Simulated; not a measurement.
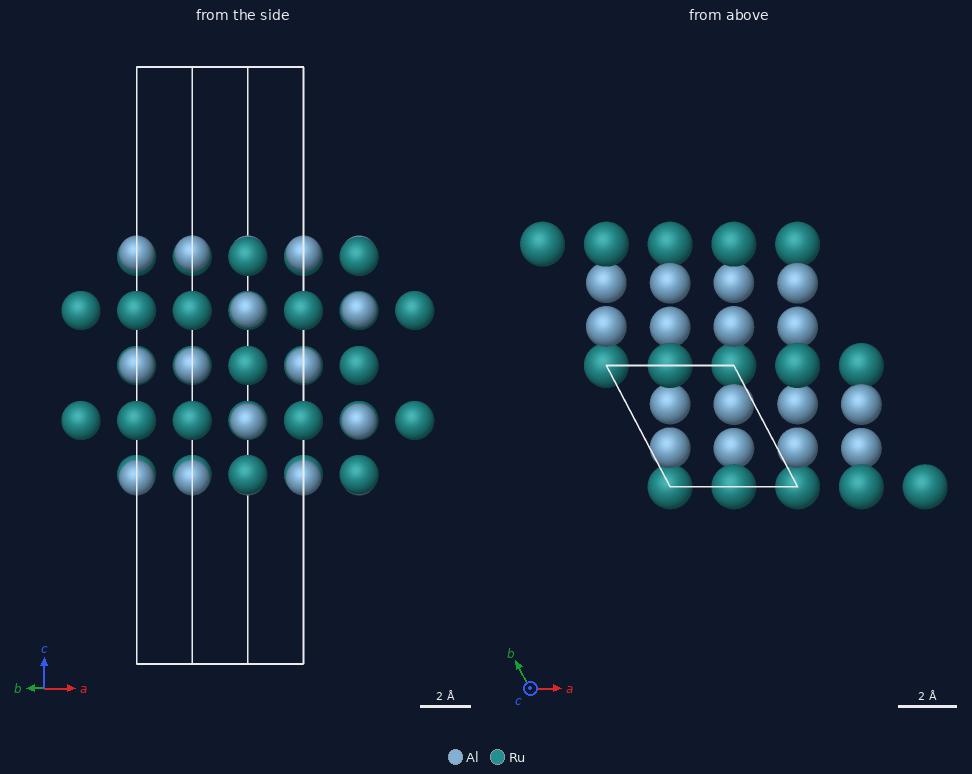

A spheres-only picture of a periodic slab, seen from the side and from above. The surface normal points up in side views; the box is the simulation cell. 2×2 cells are drawn in the plane, with atoms at the edges repeated.

The cell holds 10 Al, 5 Ru. The slab was cut from bulk Al2Ru (I4/mmm).

Q: What do the upper and lower surfaces expose?

A: The top face ends in Al and Ru, the bottom face in Al and Ru. The two faces are alike.

Q: How thick is the slab?

A: About 9 Å from the lowest to the highest atom, with about 15 Å of vacuum to the next image.

Q: What is the order of the atomic planes, starting from the top?

A: Five planes: Al2Ru / Al2Ru / Al2Ru / Al2Ru / Al2Ru.

Q: Name the surface by its Miller indices.

A: (1 1 0).

Method used: DFT PBE, scalar-relativistic, plane waves, PAW. It ran with an energy cutoff of 420 eV, k-mesh 9×8×1, Gaussian smearing of 0.1 eV, no spin polarisation.

Q: How large is the work function at the top and at the bottom?

A: 4.43 eV on both faces.

Provenance: a structure listed in the Materials Project, from which, or from its relaxed cell, a slab was cut. The atoms were relaxed in a fixed cell with the program, DFT PBE, scalar-relativistic, plane waves, PAW.

Cost: the PBE relaxation behind this (15 atoms in its input) needed 8.2 min of wall time on 2 threads of Intel Xeon at 2.5 GHz (Skylake/Cascade Lake), with a peak memory of 1.2 GiB. Launch command: `dft run input.yaml --threads 2 --pin off --max-ram 5120MiB --backend cpu --events-out ev --progress --plain --runs-dir out`. The host was shared, so the time is rough. The program was a development build.
